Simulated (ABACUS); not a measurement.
**Electronic-structure run, with input and output: H**

H (P-1, 1 atom in the cell), computed with Kohn-Sham DFT of a periodic cell, OLYP with D3, SG15 ONCV 1.2 PBE, no spin polarisation (ABACUS 3.10.1).

The structure derives from a Materials Project entry. Some settings of this run were made unusual or wrong on purpose.

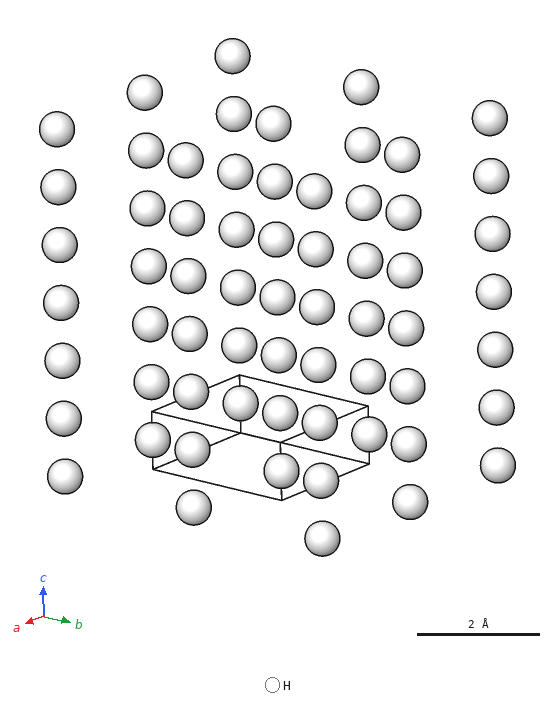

The input geometry (ball-and-stick view of the cell of the calculation, repeated 2 × 2 × 7, seen at an oblique angle).

**Input file**
```
INPUT_PARAMETERS
suffix              H
calculation         nscf
basis_type          pw
pseudo_dir          ./
symmetry            -1
dft_functional      GGA_X_OPTX+GGA_C_LYP
ecutwfc             73.0
pseudo_rcut         10
nspin               1
nbands              11
ks_solver           dav
smearing_method     mv
smearing_sigma      0.00146997
scf_thr             1e-08
scf_nmax            100
mixing_type         broyden
mixing_beta         0.7
vdw_method          d3_0
init_chg            file
pw_diag_thr         1e-07
out_band            1
kpar                4
```

**File STRU**
```
ATOMIC_SPECIES
H 1.0080 H_ONCV_PBE-1.2.upf

LATTICE_CONSTANT
1.8897261246

LATTICE_VECTORS
2.6267150000 0.0469340000 0.0537080000
0.0465080000 2.6104070000 -0.0489160000
0.0201450000 -0.0181180000 1.0044160000

ATOMIC_POSITIONS
Cartesian

H
0.0
1
-0.0159159328 -0.0162012802 0.5037894504 1 1 1
```

**File KPT**
```
K_POINTS
11
Line
0.50000000 0.00000000 0.00000000 10 // X
0.00000000 0.00000000 0.00000000 10 // G
0.00000000 0.50000000 0.00000000 1 // Y
0.50000000 0.50000000 0.00000000 10 // L
0.00000000 0.00000000 0.00000000 10 // G
0.00000000 -0.50000000 0.50000000 1 // Z
0.50000000 -0.50000000 0.50000000 10 // N
0.00000000 0.00000000 0.00000000 10 // G
0.00000000 0.00000000 0.50000000 1 // M
0.50000000 0.00000000 0.50000000 10 // R
0.00000000 0.00000000 0.00000000 1 // G
```

Command:
```bash
OMP_NUM_THREADS=1 mpirun -np 4 abacus > log
```

**What the program printed**
```
ABACUS v3.10.1

               Atomic-orbital Based Ab-initio Computation at UStc

 ------------------------------------------------------------------------------------

 READING GENERAL INFORMATION
                           global_out_dir = OUT.H/
                           global_in_card = INPUT
                               pseudo_dir = ./
                              orbital_dir =
                                    DSIZE = 4
                                    GSIZE = 1

 READING UNITCELL INFORMATION
                                    ntype = 1
                  lattice constant (Bohr) = 1.88973
              lattice constant (Angstrom) = 1

 READING ATOM TYPE 1
                               atom label = H
                      L=0, number of zeta = 1
                      L=1, number of zeta = 1
                      L=2, number of zeta = 1
             number of atom for this type = 1

                        TOTAL ATOM NUMBER = 1
CARTESIAN COORDINATES ( UNIT =       1.889726124600 Bohr ).
    atom                   x                   y                   z     mag                  vx                  vy                  vz
tauc_H1            2.6573070672        2.6411397198        0.5085814504  0.0000        0.0000000000        0.0000000000        0.0000000000

                          Volume (Bohr^3) = 46.4261
                             Volume (A^3) = 6.87963

 Lattice vectors: (Cartesian coordinate: in unit of a_0)
             +2.62671           +0.046934           +0.053708
            +0.046508            +2.61041           -0.048916
            +0.020145           -0.018118            +1.00442
 Reciprocal vectors: (Cartesian coordinate: in unit of 2 pi/a_0)
            +0.380986         -0.00693333         -0.00776629
          -0.00699373           +0.383339         +0.00705507
           -0.0207127          +0.0190397           +0.996362
 The esolver type has been set to : ksdft_pw

                PAO radial cut off (Bohr) = 10

 Read in pseudopotential file is H_ONCV_PBE-1.2.upf
                     pseudopotential type = NC
          exchange-correlation functional = PBE
                 nonlocal core correction = 0
                        valence electrons = 1
                                     lmax = 0
                           number of zeta = 0
                     number of projectors = 2
                           L of projector = 0
                           L of projector = 0
 XC functional updated to : GGA_X_OPTX+GGA_C_LYP
          exchange-correlation functional = GGA_X_OPTX+GGA_C_LYP
     initial pseudo atomic orbital number = 0

 SETUP THE ELECTRONS NUMBER
             electron number of element H = 1
       total electron number of element H = 1
            AUTOSET number of electrons:  = 1
                           occupied bands = 1
                                   NBANDS = 11
                                   NLOCAL = 9

 SETUP THE PLANE WAVE BASIS
 energy cutoff for charge/potential (unit:Ry) = 292
            fft grid for charge/potential = [ 27, 27, 12 ]
                        fft grid division = [ 1, 1, 1 ]
        big fft grid for charge/potential = [ 27, 27, 12 ]
                                     nbxx = 8748
                                     nrxx = 8748

 SETUP PLANE WAVES FOR CHARGE/POTENTIAL
                    number of plane waves = 3901
                         number of sticks = 573

 PARALLEL PW FOR CHARGE/POTENTIAL
     PROC   COLUMNS(POT)             PW
        1            573           3901
 --------------- sum -------------------
        1            573           3901
                            number of |g| = 1951
                                  max |g| = 26.4105
                                  min |g| = 0

----------- Double Check Mixing Parameters Begin ------------
mixing_type: broyden
mixing_beta: 0.7
mixing_gg0: 1
mixing_gg0_min: 0.1
mixing_ndim: 8
----------- Double Check Mixing Parameters End ------------

 SETUP K-POINTS
                                    nspin = 1
                                   nkstot = 74
K-POINTS DIRECT COORDINATES
 KPOINTS    DIRECT_X    DIRECT_Y    DIRECT_Z  WEIGHT
       1  0.50000000  0.00000000  0.00000000  1.0000
       2  0.45000000  0.00000000  0.00000000  1.0000
       3  0.40000000  0.00000000  0.00000000  1.0000
       4  0.35000000  0.00000000  0.00000000  1.0000
       5  0.30000000  0.00000000  0.00000000  1.0000
       6  0.25000000  0.00000000  0.00000000  1.0000
       7  0.20000000  0.00000000  0.00000000  1.0000
       8  0.15000000  0.00000000  0.00000000  1.0000
       9  0.10000000  0.00000000  0.00000000  1.0000
      10  0.05000000  0.00000000  0.00000000  1.0000
      11  0.00000000  0.00000000  0.00000000  1.0000
      12  0.00000000  0.05000000  0.00000000  1.0000
      13  0.00000000  0.10000000  0.00000000  1.0000
      14  0.00000000  0.15000000  0.00000000  1.0000
      15  0.00000000  0.20000000  0.00000000  1.0000
      16  0.00000000  0.25000000  0.00000000  1.0000
      17  0.00000000  0.30000000  0.00000000  1.0000
      18  0.00000000  0.35000000  0.00000000  1.0000
      19  0.00000000  0.40000000  0.00000000  1.0000
      20  0.00000000  0.45000000  0.00000000  1.0000
      21  0.00000000  0.50000000  0.00000000  1.0000
      22  0.50000000  0.50000000  0.00000000  1.0000
      23  0.45000000  0.45000000  0.00000000  1.0000
      24  0.40000000  0.40000000  0.00000000  1.0000
      25  0.35000000  0.35000000  0.00000000  1.0000
      26  0.30000000  0.30000000  0.00000000  1.0000
      27  0.25000000  0.25000000  0.00000000  1.0000
      28  0.20000000  0.20000000  0.00000000  1.0000
      29  0.15000000  0.15000000  0.00000000  1.0000
      30  0.10000000  0.10000000  0.00000000  1.0000
[... 44 further k points ...]

           k-point number in this process = 19
       minimum distributed K point number = 18

[... K-POINTS CARTESIAN COORDINATES: 19 rows ...]

[... K-POINTS DIRECT COORDINATES: 19 rows ...]

 SETUP PLANE WAVES FOR WAVE FUNCTIONS
     energy cutoff for wavefunc (unit:Ry) = 73
              fft grid for wave functions = [ 27, 27, 12 ]
                    number of plane waves = 615
                         number of sticks = 167

 PARALLEL PW FOR WAVE FUNCTIONS
     PROC   COLUMNS(POT)             PW
        1            167            615
 --------------- sum -------------------
        1            167            615

 SETUP NONLOCAL PSEUDOPOTENTIALS IN PLANE WAVE BASIS
 H non-local projectors:
 projector 1 L=0
 projector 2 L=0
      TOTAL NUMBER OF NONLOCAL PROJECTORS = 2

 Init Non-Local PseudoPotential table :
 Init Non-Local-Pseudopotential done.

                                     npwx = 503

 -------------------------------------------
 NONSELF-CONSISTENT
 -------------------------------------------

DFT-D3 Dispersion correction parameters autoset
----------------------------------
 Parameters  Original   Autoset
----------------------------------
         s6    default     1.0000
         s8    default     1.7640
         a1    default     0.8060
         a2    default     1.0000
----------------------------------
XC functional: GGA_X_OPTX+GGA_C_LYP
                                 init_chg = file
 try to read charge from file
 Read in the charge density: OUT.H//H-CHARGE-DENSITY.restart

 PW ALGORITHM --------------- ION=   1  ELEC=   1--------------------------------
 k(1/74) Iter steps (avg)=16 threshold=1e-07
 k(2/74) Iter steps (avg)=13 threshold=1e-07
 k(3/74) Iter steps (avg)=13 threshold=1e-07
 k(4/74) Iter steps (avg)=15 threshold=1e-07
 k(5/74) Iter steps (avg)=16 threshold=1e-07
 k(6/74) Iter steps (avg)=20 threshold=1e-07
 k(7/74) Iter steps (avg)=20 threshold=1e-07
 k(8/74) Iter steps (avg)=20 threshold=1e-07
 k(9/74) Iter steps (avg)=17 threshold=1e-07
 k(10/74) Iter steps (avg)=17 threshold=1e-07
 k(11/74) Iter steps (avg)=17 threshold=1e-07
 k(12/74) Iter steps (avg)=18 threshold=1e-07
 k(13/74) Iter steps (avg)=19 threshold=1e-07
 k(14/74) Iter steps (avg)=19 threshold=1e-07
 k(15/74) Iter steps (avg)=19 threshold=1e-07
 k(16/74) Iter steps (avg)=22 threshold=1e-07
 k(17/74) Iter steps (avg)=16 threshold=1e-07
 k(18/74) Iter steps (avg)=15 threshold=1e-07
 k(19/74) Iter steps (avg)=13 threshold=1e-07
[... levels at 19 k points of this process ...]

 Density error is 0.00000000000
                          Error Threshold = 1.00000000000e-07
----------------------------------------------------------
     Energy           Rydberg                 eV
----------------------------------------------------------
 E_KohnSham     -1.4210162878        -19.3339184655
 E_KS(sigma->0) -1.4210154349        -19.3339068609
 E_Harris       -1.4210162878        -19.3339184655
 E_band         -0.8086889841        -11.0027780939
 E_one_elec     -0.5264288730        -7.1624322650
 E_Hartree      0.2979932936         4.0544067587
 E_xc           -0.6830941244        -9.2939723625
 E_Ewald        -0.4944536391        -6.7273868887
 E_entropy(-TS) -0.0000017058        -0.0000232092
 E_descf        0.0000000000         0.0000000000
 E_vdwD3        -0.0150312390        -0.2045104988
 E_exx          0.0000000000         0.0000000000
 E_Fermi        -0.7384674880        -10.0473656239
----------------------------------------------------------

 charge density convergence is achieved
 final etot is -19.333918465 eV
 EFERMI = -10.047365624 eV

 STATE ENERGY(eV) AND OCCUPATIONS    NSPIN == 1
 1/19 kpoint (Cartesian) = 0.19049 -0.0034667 -0.0038831 (496 pws)
       1       -10.2791      0.0270270
       2        2.67116        0.00000
       3        16.9280        0.00000
       4        18.4639        0.00000
       5        25.1441        0.00000
       6        25.4623        0.00000
       7        41.4529        0.00000
       8        42.9621        0.00000
       9        62.6492        0.00000
      10        63.4269        0.00000
      11        67.5983        0.00000

 2/19 kpoint (Cartesian) = 0.17144 -0.0031200 -0.0034948 (499 pws)
       1       -10.3221      0.0270270
       2        2.80847        0.00000
       3        16.8360        0.00000
       4        18.3590        0.00000
       5        25.1850        0.00000
       6        25.8350        0.00000
       7        38.9915        0.00000
       8        45.5398        0.00000
       9        59.9965        0.00000
      10        64.2312        0.00000
      11        66.7086        0.00000

 3/19 kpoint (Cartesian) = 0.15239 -0.0027733 -0.0031065 (499 pws)
       1       -10.4437      0.0270270
       2        3.21165        0.00000
       3        16.5920        0.00000
       4        18.0713        0.00000
       5        25.5493        0.00000
       6        26.6524        0.00000
       7        36.0291        0.00000
       8        48.8469        0.00000
       9        57.0463        0.00000
      10        61.3213        0.00000
      11        69.7676        0.00000

 4/19 kpoint (Cartesian) = 0.13335 -0.0024267 -0.0027182 (501 pws)
       1       -10.6243      0.0270270
       2        3.85690        0.00000
       3        16.2646        0.00000
       4        17.6668        0.00000
       5        26.2678        0.00000
       6        27.7491        0.00000
       7        33.1666        0.00000
       8        52.2069        0.00000
       9        54.2621        0.00000
      10        58.3303        0.00000
      11        73.1016        0.00000

 5/19 kpoint (Cartesian) = 0.11430 -0.0020800 -0.0023299 (502 pws)
       1       -10.8387      0.0270270
       2        4.71029        0.00000
       3        15.9185        0.00000
       4        17.2176        0.00000
       5        27.2724        0.00000
       6        29.0440        0.00000
       7        30.4476        0.00000
       8        51.3174        0.00000
       9        55.1631        0.00000
      10        56.2096        0.00000
      11        76.4775        0.00000

 6/19 kpoint (Cartesian) = 0.095247 -0.0017333 -0.0019416 (500 pws)
       1       -11.0613      0.0270270
       2        5.73093        0.00000
       3        15.6019        0.00000
       4        16.7790        0.00000
       5        27.8149        0.00000
       6        28.5031        0.00000
       7        30.5712        0.00000
       8        48.6811        0.00000
       9        52.5304        0.00000
      10        59.6904        0.00000
      11        79.5374        0.00000

[... levels at 13 further k points ...]

 --------------------------------------------
 !FINAL_ETOT_IS -19.33391846546240 eV
 --------------------------------------------

 Output bands in file: OUT.H/BANDS_1.dat
```

**Standard output**
```
ABACUS v3.10.1

               Atomic-orbital Based Ab-initio Computation at UStc

 dft_functional readin is: GGA_X_OPTX+GGA_C_LYP
 dft_functional in pseudopot file is: PBE
 Please make sure this is what you need

 OPTX untested please test,
 OPTX untested please test,
 OPTX untested please test, UNIFORM GRID DIM        : 27 * 27 * 12
 UNIFORM GRID DIM(BIG)   : 27 * 27 * 12
func,idGGA_X_OPTX 110
func,idGGA_C_LYP 131

 ---------------------------------------------------------
 ---------------------------------------------------------
 SPIN    KPOINTS         PROCESSORS  THREADS
 1       74              4           4
 ---------------------------------------------------------
 Use plane wave basis
 ---------------------------------------------------------
 ELEMENT NATOM       XC
 H       1
 ---------------------------------------------------------
 Initial plane wave basis and FFT box
 ---------------------------------------------------------
 -------------------------------------------
 NONSELF-CONSISTENT :
 -------------------------------------------
 START CHARGE      : file
 ITER       ETOT/eV          EDIFF/eV         DRHO     TIME/s
 DA1     -1.93339185e+01   0.00000000e+00   0.0000e+00   0.46
```

**Outcome**

| quantity | value |
| --- | --- |
| outcome | converged |
| space group (tolerance 0.01 Å) | P-1 (2) |
| electrons treated | 1 |
| Fermi energy of the self-consistent step | −1.799 eV |
| hardware | 4 threads of AMD EPYC (Zen 3), 24 GiB of memory available, shared host |
| wall time | 0.77 s (CPU time 2.8 s) |
| peak memory | 0.36 GiB |

**What went wrong**

Some settings of this run were drawn to be unusual or wrong. It converged; results that depend on the unusual settings are not reference values.
